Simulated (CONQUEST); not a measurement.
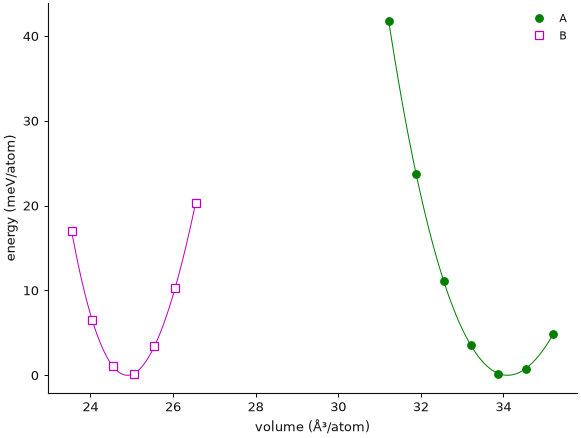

The figure compares two calculations of the energy against volume, each curve from its own zero. The first is for HgTe, space group F-43m (No. 216).

The cell holds 4 atoms.

Method: DFT in numerical atomic orbitals with pseudopotentials, no spin polarisation; energies at scaled volumes of the given cell, shape and fractions fixed, counted from the fit's minimum, third-order Birch-Murnaghan fit (CONQUEST 1.3). Level: LDA.

```csv
setting,value
k mesh,6×6×4
occupations,Fermi–Dirac
smearing width,0.05 eV
potentials,PseudoDojo NC LDA
program settings,"basis DZP, grid points 48,48,60"
```

In the second, Te is replaced by S on all its sites, which gives HgS in the same structure. The second calculation uses k mesh 7×7×5.

Question: Which of A and B is the second calculation, and what did the change do?

Answer: B. The equilibrium volume falls from 34.10 to 24.90 Å³/atom (−27 %) and the bulk modulus rises from 46.3 to 67.0 GPa (+45 %).

For both, limits of the calculation: spin-orbit coupling left out, heavy elements.

V0 and the bulk modulus come from third-order Birch–Murnaghan fits.

Of two timed runs behind this (LDA equation of state), the shorter took 2.8 min of wall time and the longer 3.7 min, on one thread of Intel Xeon 6975P-C (Granite Rapids). The hosts were shared with other jobs, which can slow a run.
